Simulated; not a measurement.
**Geometry relaxation of InS**

The run: geometry relaxation of InS (Pnnm, 8 atoms in the cell). Method and program: DFT PBE, scalar-relativistic, plane waves, PAW, no spin polarisation.

The structure derives from an entry of the Crystallography Open Database. Figures and captions count atoms from 1; the log counts them from 0 in places.

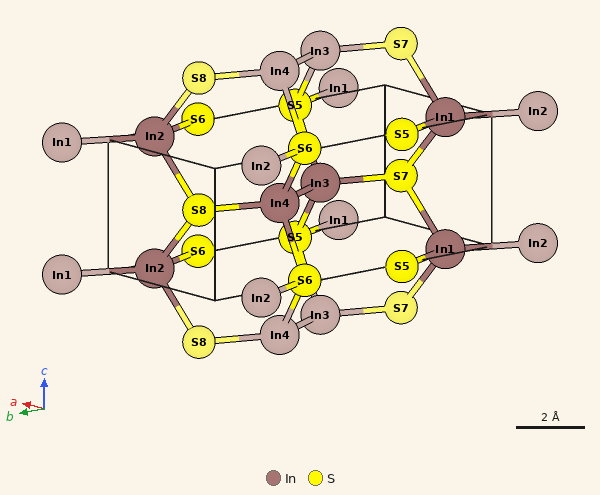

Figure 1. The structure as given in the input (ball-and-stick view of the cell of the calculation, seen at an oblique angle; neighbours outside the cell are drawn fainter; atoms are numbered from 1 in the order of the input). Near neighbours in the crystal (not all of them lie inside the picture): In has 1 In at 2.83 Å and 3 S at 2.55 to 2.58 Å; S has 3 In at 2.55 to 2.58 Å.

### Key numbers

- outcome: converged
- space group (tolerance 0.01 Å): Pnnm (58)
- electrons treated: 76
- free energy: −26003.7421 eV
- Fermi energy: 6.835 eV
- gap on the k-point mesh: 1.47 eV
- pressure: 0.00 GPa
- final volume: 207.96 Å³
- largest force (length of the vector) at the end: 0.003 eV/Å
- final cell: a = 4.860 Å, b = 10.697 Å, c = 4.000 Å, α = 90.00°, β = 90.00°, γ = 90.00°
- hardware: 4 threads of AMD EPYC (Zen 3), 64 GiB of memory available, shared host
- wall time: 22 s (CPU time 82 s)
- peak memory: 0.89 GiB

### Input
```yaml
crystal:
  lattice:
    - [4.8599440055, 0.0, 0.0]
    - [0.0, 10.6969930973, 0.0]
    - [0.0, 0.0, 4.0002161003]
  atoms:
    - { symbol: In, position: [0.1214403443, 0.1204410914, 0.0] }
    - { symbol: In, position: [0.8785596557, 0.8795589086, 0.0] }
    - { symbol: In, position: [0.6214403443, 0.3795589086, 0.5] }
    - { symbol: In, position: [0.3785596557, 0.6204410914, 0.5] }
    - { symbol: S, position: [0.9470180376, 0.3447777771, 0.0] }
    - { symbol: S, position: [0.0529819624, 0.6552222229, 0.0] }
    - { symbol: S, position: [0.4470180376, 0.1552222229, 0.5] }
    - { symbol: S, position: [0.5529819624, 0.8447777771, 0.5] }
basis:
  ecutwfc: 420
kpoints:
  mp_grid: { grid: [6, 4, 8] }
hamiltonian:
  xc: pbe
scf:
  occupations: { method: gaussian, width: 0.02 }
output:
  forces: true
  stress: true
  eigenvalues: true
  write_density: true
  write_potential: true
  elf: true
  volumetric_format: npy
relax:
  adjacent_minimum: "off"
  f_tol: 0.005
  max_steps: 80
  cell: { stress_tol: 0.05 }
```

Launched with:
```bash
dft run input.yaml --threads 4 --pin off --max-ram 10240MiB --backend cpu --events-out ev --progress --plain --runs-dir out
```

### The program's output
```
Engine: dft, x86_64-unknown-linux-gnu
Pseudopotentials: kind: paw
Pseudopotential: In, paw, valence charge 13, recommended cutoff 420 eV (normal), In.paw
Pseudopotential: S, paw, valence charge 6, recommended cutoff 420 eV (normal), S.paw
Functional definition: PBE
  parameter kappa = 0.804
  parameter beta = 0.06672455060314922
  exchange = pbe_x(kappa = kappa, mu = beta*pi^2/3)
  correlation = pbe_c(beta = beta)
Crystal: 8 atoms, lattice volume = 207.958 Å³
Basis set: ecut = 420 eV, 4079 PW (Γ), exchange–correlation on 72×144×54 points (8 copies of the dense FFT grid, shifted against one another)
Bands: 46, of which v1, the nominal top of the filled ones, is band 38 counted from 1 (37 counted from 0)
Symmetry: 8 space group operations
Space group: Pnnm (ITA 58), of the structure as read, at distance tolerance 5.9e-5 Å
k-points: 60 of 192
Non-local potential: In, projectors of the file, l = 0: 2, l = 1: 2, l = 2: 2, l = 3: 2
Non-local potential: S, projectors of the file, l = 0: 2, l = 1: 2, l = 2: 2
PAW form: soft (Blöchl's): semilocal exchange-correlation on the pseudo side does not see the compensation charge
PAW one-centre angular grid: In, 590 points (default); XC on 64 Gauss nodes
PAW one-centre angular grid: S, 110 points (default); XC on 64 Gauss nodes
Initial density: superposition of atomic densities (neutral atoms: chi_scale 0, normalization atom), corrected by the library's trained network
Initial wavefunctions: pseudopotential atomic-orbital guess
Functional: x = pbe(κ = 0.804, μ = 0.2195149727645171), c = pbe(β = 0.06672455060314922)
SCF iter   1: F=—  HF=-26003.743680 eV  |F-HF|=—  |Δ(HF+E_count)|=         —  Δρ=1.66e-3  dr2=1.14e-2  ethr=1.77e-3  ⟨swp⟩=7.0  Hψ=11909  notcnv=0  defer=2
preconditioner: auto → Resta (q_TF=auto, 2.307 Å⁻¹)  ε∞=3.9  [insulator: Δε(μ)=1.460 eV  Ē_g=13.258 eV  σ=0.020 eV  W_gap=1.00  n_scr=42 (ndim 8)  ℏωp=22.4 eV  f_vac=0.001  D(μ)=0.00/eV (n_scr^D=0)  ε∞_Penn≈3.9]
SCF iter   2: F=—  HF=-26003.741812 eV  |F-HF|=—  |Δ(HF+E_count)|=   1.87e-3  Δρ=8.13e-4  dr2=2.33e-3  ethr=1.50e-5  ⟨swp⟩=2.5  Hψ=5740  notcnv=0  defer=165
SCF iter   3: F=—  HF=-26003.741845 eV  |F-HF|=—  |Δ(HF+E_count)|=   3.32e-5  Δρ=1.61e-4  dr2=8.11e-5  ethr=3.06e-6  ⟨swp⟩=2.0  Hψ=3532  notcnv=0  defer=165
SCF iter   4: F=—  HF=-26003.742083 eV  |F-HF|=—  |Δ(HF+E_count)|=   2.39e-4  Δρ=5.68e-5  dr2=8.52e-6  ethr=1.07e-7  ⟨swp⟩=3.0  Hψ=4858  notcnv=0  defer=165
SCF iter   5: F=—  HF=-26003.742091 eV  |F-HF|=—  |Δ(HF+E_count)|=   7.15e-6  Δρ=1.44e-5  dr2=4.72e-7  ethr=1.12e-8  ⟨swp⟩=3.0  Hψ=4875  notcnv=0  defer=165
SCF iter   6: F=-26003.742091 eV  HF=-26003.742091 eV  |F-HF|=3.13e-8  |Δ(HF+E_count)|=   5.46e-7  Δρ=4.01e-6  dr2=4.97e-8  ethr=1.32e-10  ⟨swp⟩=13.2  Hψ=21170  notcnv=0
SCF 1 converged in 6 iterations: F = -26003.742091 eV  dr2 = 4.97e-8
  greatest PAW one-centre occupation: 0.983 electrons in one spin orbital (limit 2), on the In atom at site 1 (counted from 0), in its partial waves of l = 2
relax step   1: F+E_penalty+E_count = -26003.74209116 eV  Δ(F+E_penalty+E_count) = +0.000e0 eV  max|allowed force component| = 2.936e-3 eV/Å  Δτ_max = 0.0000 Å  P = +0.003 GPa  Ω = 207.958 Å³  (6 SCF iters, dr2 threshold 1.00e-7 eV, accepted)
Initial density: handed on by an earlier stage of this run
Initial wavefunctions: pseudopotential atomic-orbital guess (no wavefunctions were taken with the density)
iter 1 solved again at ethr=2.18e-8 eV; its pass at ethr=3.10e-3 eV (dr2=1.66e-5 eV) is discarded
SCF iter   1: F=—  HF=-26003.741894 eV  |F-HF|=—  |Δ(HF+E_count)|=         —  Δρ=4.01e-6  dr2=4.67e-8  ethr=2.18e-8  ⟨swp⟩=3.5  Hψ=20358  notcnv=0
preconditioner: auto → Resta (q_TF=auto, 2.307 Å⁻¹)  ε∞=3.9  [insulator: Δε(μ)=1.474 eV  Ē_g=13.251 eV  σ=0.020 eV  W_gap=1.00  n_scr=42 (ndim 8)  ℏωp=22.4 eV  f_vac=0.000  D(μ)=0.00/eV (n_scr^D=0)  ε∞_Penn≈3.9]
SCF iter   2: F=—  HF=-26003.742091 eV  |F-HF|=—  |Δ(HF+E_count)|=   1.97e-4  Δρ=2.39e-6  dr2=1.93e-8  ethr=6.15e-11  ⟨swp⟩=2.0  Hψ=5040  notcnv=0
SCF iter   3: F=—  HF=-26003.742091 eV  |F-HF|=—  |Δ(HF+E_count)|=   2.58e-8  Δρ=9.11e-7  dr2=2.34e-9  ethr=2.53e-11  ⟨swp⟩=2.0  Hψ=3712  notcnv=0
SCF iter   4: F=—  HF=-26003.742091 eV  |F-HF|=—  |Δ(HF+E_count)|=   2.55e-9  Δρ=3.06e-7  dr2=2.42e-10  ethr=3.07e-12  ⟨swp⟩=2.0  Hψ=3656  notcnv=0
iter 5 did not close the SCF: its close was put off for the readings that it lacked (scf_convergence_deferred on its scf_iter line)
SCF iter   5: F=-26003.742091 eV  HF=-26003.742091 eV  |F-HF|=1.09e-11  |Δ(HF+E_count)|=  2.26e-10  Δρ=9.24e-8  dr2=1.28e-11  ethr=1.00e-12  ⟨swp⟩=2.1  Hψ=3572  notcnv=0
SCF iter   6: F=-26003.742091 eV  HF=-26003.742091 eV  |F-HF|=7.28e-12  |Δ(HF+E_count)|=  1.09e-11  Δρ=2.30e-8  dr2=7.20e-13  ethr=1.00e-12  ⟨swp⟩=4.3  Hψ=12606  notcnv=0
SCF 2 converged in 6 iterations: F = -26003.742091 eV  dr2 = 7.20e-13
  greatest PAW one-centre occupation: 0.983 electrons in one spin orbital (limit 2), on the In atom at site 3 (counted from 0), in its partial waves of l = 2
relax step   2: F+E_penalty+E_count = -26003.74209118 eV  Δ(F+E_penalty+E_count) = -2.086e-8 eV  max|allowed force component| = 3.028e-3 eV/Å  Δτ_max = 0.0000 Å  P = +0.003 GPa  Ω = 207.958 Å³  stress off target by 2.33e-2 GPa  SCF on the basis re-selected at this cell (its energy is not comparable with the rows above)  (6 SCF iters)
```

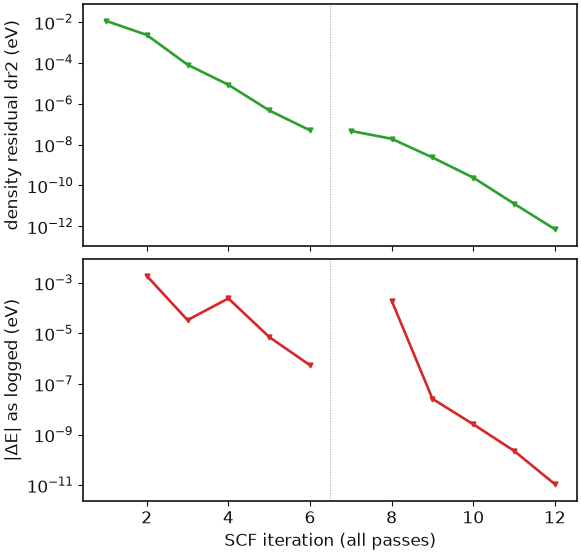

Figure 2. Convergence of the self-consistent field: density residual dr2 and size of the energy change against the SCF iteration. The dotted lines part the SCF passes of the relaxation: geometry steps, rejected trials and re-solves on a re-selected basis. The passes take 6 and 6 iterations.

```
basis re-selected at this cell: Δ(F+E_penalty+E_count) = -2.086e-8 eV, ΔP = +0.000 GPa vs the last step (what re-selecting the basis moved, of the pressure what is left beyond the Pulay correction that the steps carried, after the strain that the cell walked since its last selection, with what the two solves' SCF thresholds leave and, on support functions, any second-order correction that the steps lacked; it is no measure of the basis error at this ecutwfc). This SCF's stress stands 2.33e-2 GPa from its target on what of the cell is left free (relax.cell.stress_tol is 5.00e-2 GPa) and its largest allowed force component is 3.03e-3 eV/Å (relax.f_tol is 5.00e-3 eV/Å): within both
SCF converged after 6 iterations
Free energy (F): -26003.742091 eV
Harris-Foulkes:  -26003.742091 eV  (|F-HF|=7.28e-12)
Internal energy: -26003.742091 eV  (E = F + TS)
E sigma→0 (E₀):  -26003.742091 eV
Fermi energy:    6.834769 eV
--- Per-component energies (eV) ---
  E_band       = -256.355478
  E_kinetic    = 1394.074841
  E_local      = -5783.858910  (includes V_loc(G=0)·N_el)
  E_nonlocal   = 1584.415839
  E_hartree    = 2264.116475
  E_xc         = -1246.559815
  E_vxc        = -742.827333  (∫ρ·V_xc dr)
  E_paw        = -19023.039287  (= ΣΔE_a)
  E_vpaw       = -1236.393022  (= ΣTr[D̂ρ^β])
  E_aug_tail   = 0.000109  (compensation charges beyond the density's cutoff)
  E_ewald      = -5192.891344
  E_smearing   = -0.000000  (= −TS)
  E_closure    = 0.000000  (closes the sum)
  Σ components = -26003.742091   (vs F -26003.742091, Δ=0.00e0)
--- Forces (eV/Å), atoms counted from 1 ---
  atom   1  In     0.00111852     0.00302827    -0.00000000
  atom   2  In    -0.00111852    -0.00302827     0.00000000
  atom   3  In     0.00111852    -0.00302827    -0.00000000
  atom   4  In    -0.00111852     0.00302827     0.00000000
  atom   5  S     -0.00137985     0.00065040     0.00000000
  atom   6  S      0.00137985    -0.00065040    -0.00000000
  atom   7  S     -0.00137985    -0.00065040     0.00000000
  atom   8  S      0.00137985     0.00065040    -0.00000000
  max |Σ_I F_I| component: 8.67e-19 eV/Å
--- Stress (GPa, compression-positive) ---
        0.023259       0.000000      -0.000000
        0.000000      -0.018109      -0.000000
       -0.000000      -0.000000       0.003497
  P = ⅓ Tr σ = 0.0029 GPa (0.029 kbar)
--- Band table (eV; the first three rows and the last of 60) ---
  k-point 0: bands = ["-8.1215", "-8.1138", "-7.9543", "-7.8622", "-7.8106", "-7.7953", "-7.7885", "-7.7540", "-7.7389", "-7.7363", "-7.7262", "-7.7184", "-7.6795", "-7.6774", "-7.6769", "-7.5975", "-7.5689", "-7.5322", "-7.4758", "-7.4466", "-6.6438", "-6.3375", "-5.2059", "-4.8092", "0.4323", "1.5494", "2.3008", "2.6459", "3.5234", "3.5656", "3.7891", "4.1370", "4.3083", "4.4827", "4.8614", "5.2387", "5.3562", "5.7527", "7.7146", "8.8406", "9.5341", "9.8369", "10.3745", "10.4144", "10.6953", "11.3346"]
  k-point 1: bands = ["-8.1171", "-8.1095", "-7.9495", "-7.8759", "-7.8370", "-7.8237", "-7.7864", "-7.7840", "-7.7489", "-7.7317", "-7.7136", "-7.6990", "-7.6884", "-7.6865", "-7.6633", "-7.5953", "-7.5718", "-7.5485", "-7.4696", "-7.4363", "-6.5162", "-6.2200", "-5.1720", "-4.7911", "0.3722", "1.4956", "2.2195", "2.5733", "3.4352", "3.5565", "3.6642", "3.8771", "4.1263", "4.6342", "4.7502", "5.1726", "5.3947", "5.6801", "8.0051", "8.8845", "10.0198", "10.2054", "10.2717", "10.4699", "10.5075", "10.9032"]
  k-point 2: bands = ["-8.1084", "-8.0980", "-7.9451", "-7.9268", "-7.8996", "-7.8996", "-7.7954", "-7.7692", "-7.7609", "-7.7162", "-7.7006", "-7.6989", "-7.6912", "-7.6738", "-7.6448", "-7.5958", "-7.5780", "-7.5721", "-7.4532", "-7.4223", "-6.1899", "-5.9125", "-5.1139", "-4.7765", "0.1990", "1.3312", "1.5975", "2.7755", "2.8035", "3.3741", "3.6245", "3.8911", "4.0603", "4.6706", "4.8518", "5.1408", "5.3976", "5.4576", "8.5273", "8.9789", "9.0441", "9.9343", "10.3068", "10.5757", "10.6309", "11.4677"]
  k-point 59: bands = ["-8.1022", "-8.1022", "-8.0852", "-8.0852", "-7.9178", "-7.9178", "-7.8054", "-7.8054", "-7.7186", "-7.7186", "-7.6926", "-7.6926", "-7.6509", "-7.6509", "-7.6069", "-7.6069", "-7.5806", "-7.5806", "-7.4200", "-7.4200", "-5.2066", "-5.2066", "-5.0129", "-5.0129", "0.7576", "0.7576", "0.9973", "0.9973", "3.0905", "3.0905", "3.1859", "3.1859", "3.9344", "3.9344", "4.0737", "4.0737", "5.6167", "5.6167", "8.0333", "8.0333", "9.9917", "9.9917", "10.1966", "10.1966", "12.3306", "12.3306"]
--- Relaxed structure (1 steps of the walk, 1 accepted, 1 SCFs on fresh bases) ---
  F+E_penalty+E_count = -26003.74209118 eV   max|allowed force component| = 3.028e-3 eV/Å   (the final SCF, on the basis selected at the relaxed cell)
  cell:  # Å, volume = 207.9584 Å³
    - [4.8599440055, 0.0, 0.0]
    - [0.0, 10.6969930973, 0.0]
    - [0.0, 0.0, 4.0002161003]
  atoms:
    - { symbol: In, position: [0.1214403443, 0.12044109140000003, 0.0] }
    - { symbol: In, position: [0.8785596557000002, 0.8795589086000002, 0.0] }
    - { symbol: In, position: [0.6214403443000001, 0.3795589086000001, 0.5000000000000001] }
    - { symbol: In, position: [0.37855965570000005, 0.6204410914000001, 0.5000000000000001] }
    - { symbol: S, position: [0.9470180376000001, 0.34477777710000007, 0.0] }
    - { symbol: S, position: [0.052981962400000006, 0.6552222229000001, 0.0] }
    - { symbol: S, position: [0.44701803760000003, 0.15522222290000004, 0.5000000000000001] }
    - { symbol: S, position: [0.5529819624, 0.8447777771000001, 0.5000000000000001] }
```

### Trajectory as extended XYZ (Å, eV, eV/Å), 2 frames, from step=1 to step=2
```
8
Lattice="4.8599 0.0000 0.0000 0.0000 10.6970 0.0000 0.0000 0.0000 4.0002" Properties=species:S:1:pos:R:3:forces:R:3 step=1 energy=-26003.74209 pressure_GPa=0.00
In    0.5902    1.2884    0.0000    0.0011   0.0029   0.0000
In    4.2698    9.4086    0.0000   -0.0011  -0.0029   0.0000
In    3.0202    4.0601    2.0001    0.0011  -0.0029   0.0000
In    1.8398    6.6369    2.0001   -0.0011   0.0029   0.0000
S     4.6025    3.6881    0.0000   -0.0014   0.0007   0.0000
S     0.2575    7.0089    0.0000    0.0014  -0.0007   0.0000
S     2.1725    1.6604    2.0001   -0.0014  -0.0007   0.0000
S     2.6875    9.0366    2.0001    0.0014   0.0007   0.0000
8
Lattice="4.8599 0.0000 0.0000 0.0000 10.6970 0.0000 0.0000 0.0000 4.0002" Properties=species:S:1:pos:R:3:forces:R:3 step=2 energy=-26003.74209 pressure_GPa=0.00
In    0.5902    1.2884    0.0000    0.0011   0.0030   0.0000
In    4.2698    9.4086    0.0000   -0.0011  -0.0030   0.0000
In    3.0202    4.0601    2.0001    0.0011  -0.0030   0.0000
In    1.8398    6.6369    2.0001   -0.0011   0.0030   0.0000
S     4.6025    3.6881    0.0000   -0.0014   0.0006   0.0000
S     0.2575    7.0089    0.0000    0.0014  -0.0006   0.0000
S     2.1725    1.6604    2.0001   -0.0014  -0.0006   0.0000
S     2.6875    9.0366    2.0001    0.0014   0.0006   0.0000
```

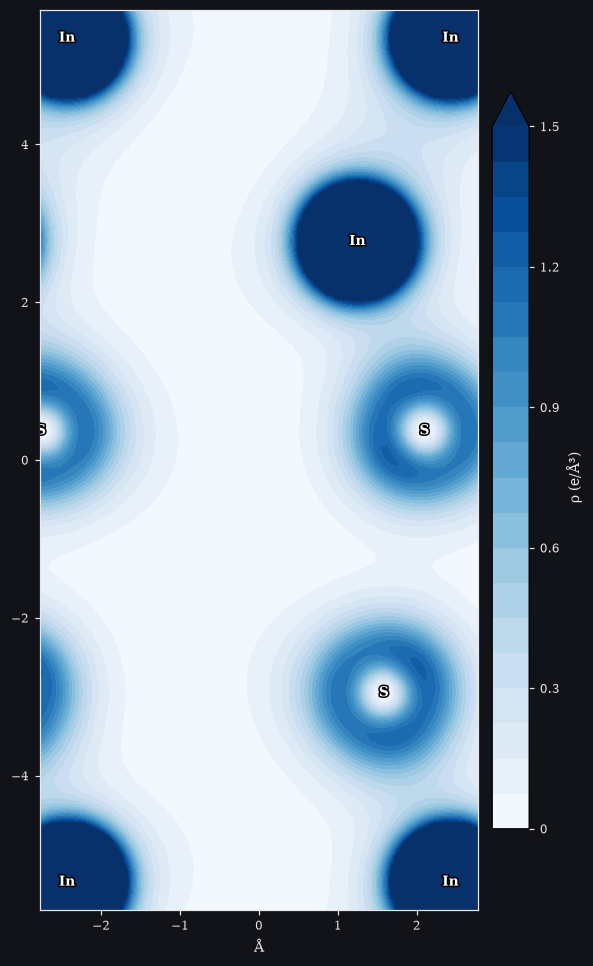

Figure 3. Valence charge density (pseudo) on the (001) plane of the conventional cell. In–S (2.55 Å): ρ is about 0.43 e/Å³ halfway. In–In (2.83 Å): ρ at the midpoint is about 0.32 e/Å³. Away from the nuclei the density in this plane falls to 0.02 e/Å³ at its lowest. The plotted fields are those of the smooth pseudo-waves, so they aren't physical inside the PAW spheres.

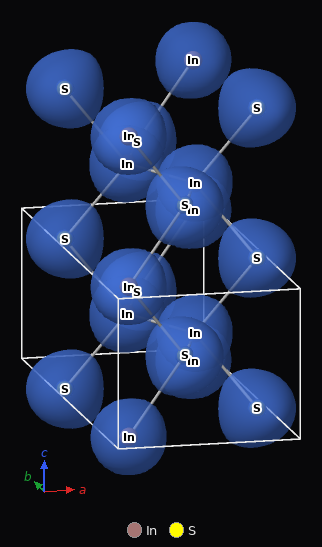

Figure 4. Isosurface of the valence charge density (pseudo) at 0.5 e/Å³ (blue), seen at an oblique angle. Sticks mark near contacts. The outline is the cell set on symmetry axes. At this value the density breaks into separate islands; it holds about 70 % of the electrons treated as valence (semicore included). It is pinched off along the In–S (2.55 Å) and In–In (2.83 Å) contacts. On the grid the lowest density along these lines, outside the cores, is 0.42 e/Å³ (In–S, 2.55 Å) and 0.32 e/Å³ (In–In, 2.83 Å).
